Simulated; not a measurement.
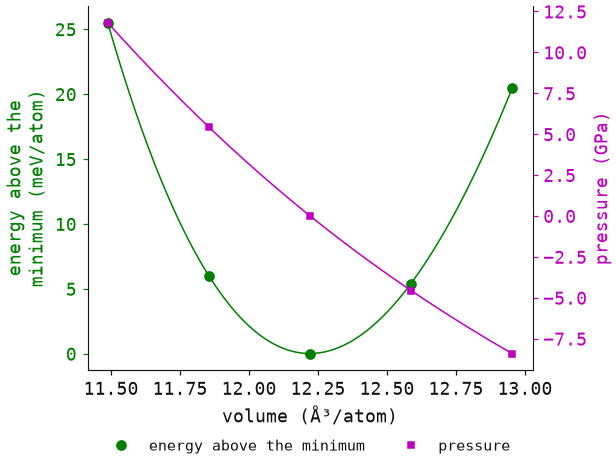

Calculation: third-order Birch-Murnaghan fit to density functional energies at scaled volumes of the given relaxed cell, shape and atoms relaxed at each volume (as far as symmetry leaves them free); energies count from the fitted minimum; plane waves with PAW datasets, Γ-centred k mesh. Level: PBE, no spin polarisation.

```csv
setting,value
wave cutoff,420 eV
k mesh,8×10×6
occupations,Gaussian
smearing width,0.1 eV
```

Cell as given: a = 5.154 Å, b = 3.375 Å, c = 5.620 Å, α = 90.00°, β = 90.00°, γ = 90.00°; 8 atoms.

Caption: Energy above the minimum and pressure against volume for SiNi, space group Pnma (No. 62).

A third-order Birch–Murnaghan fit gives V0 = 12.22 Å³/atom, B0 = 166 GPa and B′ = 4.6. The energy above the minimum is 25.5 meV/atom at volume 11.488 Å³/atom and 20.5 meV/atom at 12.954 Å³/atom; the lowest computed point is at volume 12.221 Å³/atom (0.0 meV/atom), and no other minimum shows among the points. The pressure falls from 11.81 GPa at volume 11.488 Å³/atom to −8.42 GPa at 12.954 Å³/atom, and changes sign near 12.22 Å³/atom. The solid is metallic at every point.

Caveats: no spin polarisation, a magnetic state may lie lower.

Wall-clock times with 8 atoms in the input, where recorded: PBE fixed-volume relaxation (4 runs), 56 to 70 s each on 2 threads of Intel Xeon Platinum 8488C (Sapphire Rapids); PBE cell relaxation, 2.1 min on 2 threads of Arm Neoverse V2. Each time covers all that its run computed. The hosts were shared, and the program was a development build.
